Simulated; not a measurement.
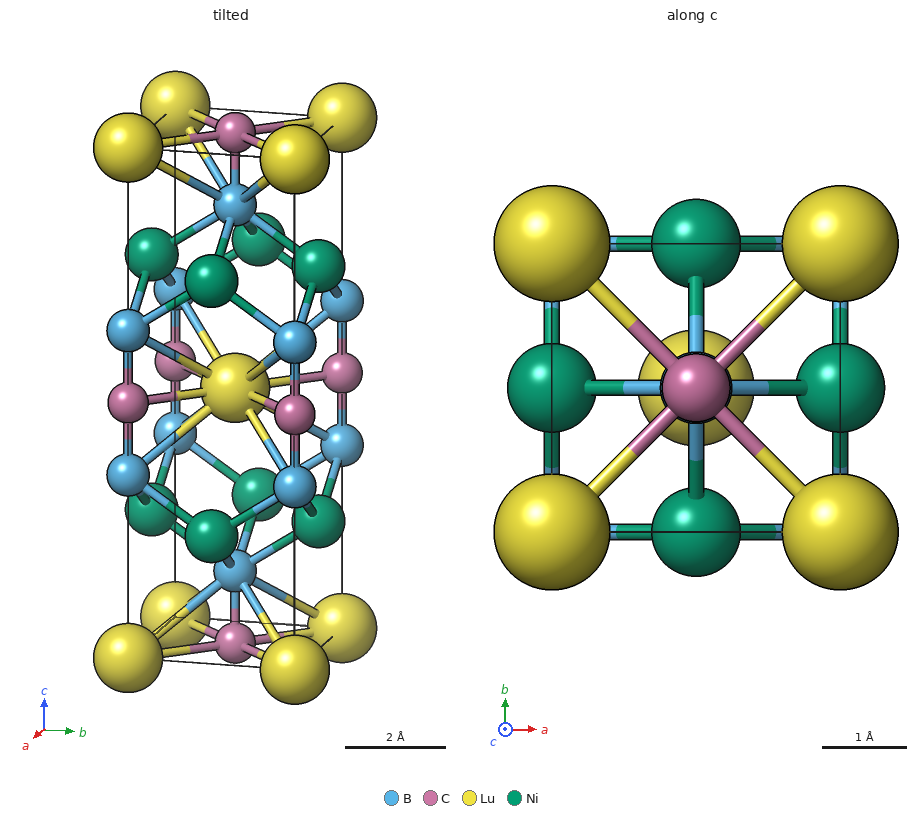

Ball-and-stick drawing of the structure, looking slightly off an axis and along the c axis. Thin lines show the conventional unit cell, with boundary atoms drawn in all their periodic places.

LuNi2B2C, space group I4/mmm (No. 139), a = 3.471 Å, b = 3.471 Å, c = 10.556 Å, α = 90.00°, β = 90.00°, γ = 90.00°. Origin of the cell: a structure listed in the Materials Project. Earlier steps of the study, as a rule a relaxation of our own, may have changed the cell and positions, so they can lie some per cent off the listed ones. A calculation with the program used it as input.

This one geometry was computed with an electronic-structure code (DFT, plane waves, PAW) at three levels of theory: LDA, PBEsol and r2SCAN.

Question: Which level gives the highest pressure at this volume, and what does that say about its equilibrium volume?

Answer: Highest: r2SCAN (-3.7 GPa), which points to the largest equilibrium volume. Lowest, with the smallest volume: LDA (-12.0 GPa). Levels within 0.5 GPa of each other can't be told apart.

Question: How does the band gap change with the level of theory?

Answer: All levels give a metal.

Question: Collect the results in a table.

Answer:
| level | cutoff (eV) | k-mesh of the run's cell | gap (eV) | pressure (GPa) | absolute moment (μB/atom) |
| --- | --- | --- | --- | --- | --- |
| LDA | 420 | 12×12×12 | metal | -12.0 | 0.00 |
| PBEsol | 420 | 12×12×12 | metal | -6.2 | 0.00 |
| r2SCAN | 500 | 12×12×12 | metal | -3.7 | 0.00 |

Gaps are taken on the k-mesh, the band path or extra points of each run.

Wall-clock times with 6 atoms in the input: LDA single point, 22 s; PBEsol single point, 23 s; r2SCAN single point, 2 min. They ran on 4 threads of Arm Neoverse V2. Launch command: `dft run input.yaml --threads 4 --pin off --max-ram 7168MiB --backend cpu --events-out ev --progress --plain --runs-dir out`. This isn't a like-for-like benchmark. The hosts were shared, and the program was a development build.
